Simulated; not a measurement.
## Al3GaN4: 6 runs along one coordinate

System: Al3GaN4 (P1, 8 atoms in the cell).
Method: DFT r2SCAN, scalar-relativistic, plane waves, PAW, no spin polarisation.

The 6 runs differ only in the geometry, by a shift of atoms along one path in a fixed cell. The shift s is measured from run 4: Ga4 moves along the Cartesian direction (−0.71, 0.71, 0.00). The structure derives from a Materials Project entry.

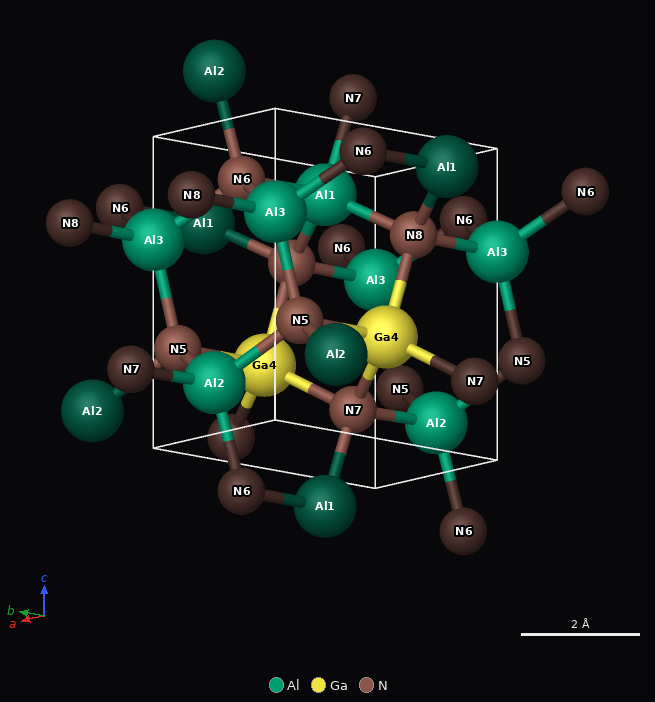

Figure 1. The structure of run 4 (ball-and-stick view of the cell of the calculation, set on other vectors, seen at an oblique angle; neighbours outside the cell are drawn fainter; atoms are numbered from 1 in the order of the input). An atom can appear more than once, as a periodic image.

**Input of run 4**
```yaml
crystal:
  lattice:
    - [5.0380821985, 0.0, 6.09633e-05]
    - [0.0, 3.1249488273, 0.0]
    - [-0.0032907418, 0.0, 5.4103929818]
  atoms:
    - { symbol: Al, position: [0.5002216625, 0.5, 0.1672550745] }
    - { symbol: Al, position: [0.0006683705, 0.5, 0.8349019374] }
    - { symbol: Al, position: [0.0010043255, 0.0, 0.3316444641] }
    - { symbol: Ga, position: [0.5100211152, -0.0169708407, 0.6662043454] }
    - { symbol: "N", position: [0.1107069781, 0.0, 0.6663170124] }
    - { symbol: "N", position: [0.12267559, 0.5, 0.1671322918] }
    - { symbol: "N", position: [0.6254135993, 0.5, 0.8406810063] }
    - { symbol: "N", position: [0.6234137866, 0.0, 0.3258647496] }
basis:
  ecutwfc: 500
kpoints:
  mp_grid: { grid: [6, 8, 4] }
hamiltonian:
  xc: r2scan
scf:
  occupations: { method: gaussian, width: 0.05 }
output:
  forces: true
  stress: true
  eigenvalues: true
```

Command:
```bash
dft run input.yaml --threads 2 --pin off --max-ram 5120MiB --backend cpu --events-out ev --progress --plain --runs-dir out
```

Run 2 differs from it as follows:
```diff
-    - { symbol: Ga, position: [0.5100211152, -0.0169708407, 0.6662043454] }
+    - { symbol: Ga, position: [0.5363371846, -0.0593979423, 0.6662040489] }
```

**Results, with one run withheld**

```tsv
run	shift s of Ga4 (Å)	free energy per atom, from the lowest run given (meV)	pressure (GPa)	gap on the mesh (eV)	force along the path (eV/Å)
1	−0.2250	94.05	3.35	3.93	5.588
2	−0.1875	?	?	?	?
3	−0.1500	49.08	1.87	3.99	4.031
4	0.0000	0.00	0.23	4.11	1.267
5	0.2250	16.96	0.65	3.92	−2.421
6	0.3000	45.22	1.47	3.75	−3.607
```

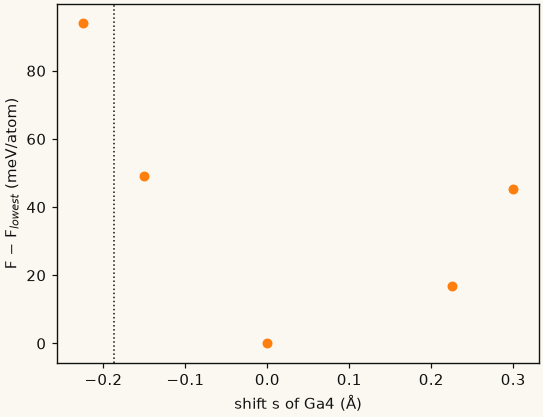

Figure 2. Free energy per atom of the runs given; the dotted line marks run 2.

Estimate the energy of run 2 from the others.

A cubic polynomial in the coordinate, fitted to the 5 runs given, misses them by at most 0.22 meV per atom. With x = s − 0.0300, it reads F = −4.0014 − 94.629 x + 1081.5 x² − 210.68 x³ (meV per atom). At run 2 it gives 69.91 meV per atom, and the run itself gives 69.74. The slope of the fit gives a force −dF/ds of 4.760 eV/Å along the path (summed over the atoms that move), and the printed forces give 4.792 eV/Å. The fit has its minimum at s = 0.0743 Å. The gap on the mesh lies between 3.75 eV (run 6) and 4.11 eV (run 4); run 2 has 3.96 eV. These are gaps of this functional on this mesh, which can miss the band edges; they aren't the measured gap.

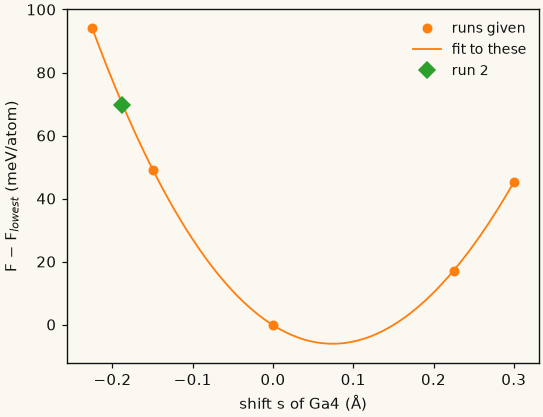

Figure 3. The fit and the withheld run.

**Output, shortened to warnings, some set-up lines, iterations and results (run 2)**
```
Basis set: ecut = 500 eV, 2167 PW (Γ), exchange–correlation on 160×96×160 points (64 copies of the dense FFT grid, shifted against one another)
Symmetry: 1 space group operations
k-points: 100 of 192 (time reversal used)
Initial density: superposition of atomic densities (neutral atoms: chi_scale 0, normalization atom), corrected by the library's trained network
[...]
SCF iter   1: F=—  HF=-6960.964624 eV  |F-HF|=—  |Δ(HF+E_count)|=         —  Δρ=8.59e-3  dr2=4.62e-2  dr2_τ=5.80e-1  ethr=1.77e-3  ⟨swp⟩=6.6  Hψ=14794  notcnv=0  defer=25
SCF iter   2: F=—  HF=-6961.208295 eV  |F-HF|=—  |Δ(HF+E_count)|=   2.44e-1  Δρ=5.21e-3  dr2=1.82e-2  dr2_τ=3.67e-4  ethr=1.10e-4  ⟨swp⟩=2.5  Hψ=6361  notcnv=0  defer=320
SCF iter   3: F=—  HF=-6961.205889 eV  |F-HF|=—  |Δ(HF+E_count)|=   2.41e-3  Δρ=2.58e-3  dr2=2.77e-3  dr2_τ=2.81e-4  ethr=4.34e-5  ⟨swp⟩=2.0  Hψ=4770  notcnv=0  defer=220
SCF iter   4: F=—  HF=-6961.205189 eV  |F-HF|=—  |Δ(HF+E_count)|=   7.00e-4  Δρ=3.66e-4  dr2=8.89e-5  dr2_τ=3.77e-5  ethr=6.59e-6  ⟨swp⟩=2.6  Hψ=4820  notcnv=0  defer=220
SCF iter   5: F=—  HF=-6961.205202 eV  |F-HF|=—  |Δ(HF+E_count)|=   1.30e-5  Δρ=1.33e-4  dr2=1.25e-5  dr2_τ=9.85e-7  ethr=2.12e-7  ⟨swp⟩=2.6  Hψ=4731  notcnv=0  defer=220
SCF iter   6: F=—  HF=-6961.205206 eV  |F-HF|=—  |Δ(HF+E_count)|=   3.59e-6  Δρ=5.82e-5  dr2=2.77e-6  dr2_τ=5.13e-7  ethr=2.97e-8  ⟨swp⟩=2.0  Hψ=4578  notcnv=0  defer=220
SCF iter   7: F=—  HF=-6961.205205 eV  |F-HF|=—  |Δ(HF+E_count)|=   5.74e-7  Δρ=1.19e-5  dr2=1.01e-7  dr2_τ=8.48e-9  ethr=6.60e-9  ⟨swp⟩=2.0  Hψ=4080  notcnv=0  defer=220
SCF iter   8: F=-6961.205205 eV  HF=-6961.205205 eV  |F-HF|=6.77e-10  |Δ(HF+E_count)|=   2.76e-8  Δρ=3.49e-6  dr2=9.44e-9  dr2_τ=7.43e-10  ethr=2.38e-10  ⟨swp⟩=9.5  Hψ=11213  …
SCF 1 converged in 8 iterations: F = -6961.205205 eV  dr2 = 9.44e-9
SCF converged after 8 iterations
Free energy (F): -6961.205205 eV
Harris-Foulkes:  -6961.205205 eV  (|F-HF|=6.77e-10)
Internal energy: -6961.205205 eV  (E = F + TS)
E sigma→0 (E₀):  -6961.205205 eV
Fermi energy:    9.633654 eV
--- Per-component energies (eV) ---
  E_band       = 3.932535
  E_kinetic    = 730.142675
  E_local      = -3189.132971  (includes V_loc(G=0)·N_el)
  E_nonlocal   = 639.310147
  E_hartree    = 1410.135356
  E_xc         = -418.877953
  E_vxc        = -501.871090  (∫ρ·V_xc dr)
  E_paw        = -3944.191410  (= ΣΔE_a)
  E_vpaw       = -521.860282  (= ΣTr[D̂ρ^β])
  E_aug_tail   = 0.000033  (compensation charges beyond the density's cutoff)
  E_vtau       = 27.076047  (kinetic-family band-sum trace: ∫τ·v_τ [+ j·A + Jᵃ·Aᵃ] dr)
  E_ewald      = -2187.639428
  E_core_change = -0.951652  (= ΣΔE_core)
  E_smearing   = -0.000000  (= −TS)
  E_closure    = 0.000000  (closes the sum)
  Σ components = -6961.205205   (vs F -6961.205205, Δ=0.00e0)
--- Forces (eV/Å), atoms counted from 1 ---
  atom   1  Al    -0.34535909    -0.11983225     0.04971377
  atom   2  Al     0.96257350    -0.15688281    -0.07823651
  atom   3  Al     0.59954477     0.03047582     0.11210141
  atom   4  Ga    -2.81817217     3.95838805    -1.39602802
  atom   5  N      0.30115008    -0.23927957     0.01750320
  atom   6  N     -0.00945389    -0.00323695    -0.02987687
  atom   7  N      1.05183858    -3.34447045     1.67272855
  atom   8  N      0.25824093    -0.12517985    -0.34789905
  max |Σ_I F_I| component: 3.63e-4 eV/Å
--- Stress (GPa, compression-positive) ---
       -1.254310      -2.438303       1.182099
       -2.438301       5.090069      -5.577868
        1.182144      -5.577866       3.816210
  P = ⅓ Tr σ = 2.5507 GPa (25.507 kbar)
```

Timing: 6 timed runs behind this (r2SCAN single point; inputs of 8 atoms) took 8.6 to 10 s of wall time each (median 8.8 s), on 2 threads of AMD EPYC 9R45 (Zen 5). The hosts were shared with other jobs. The program was a development build.
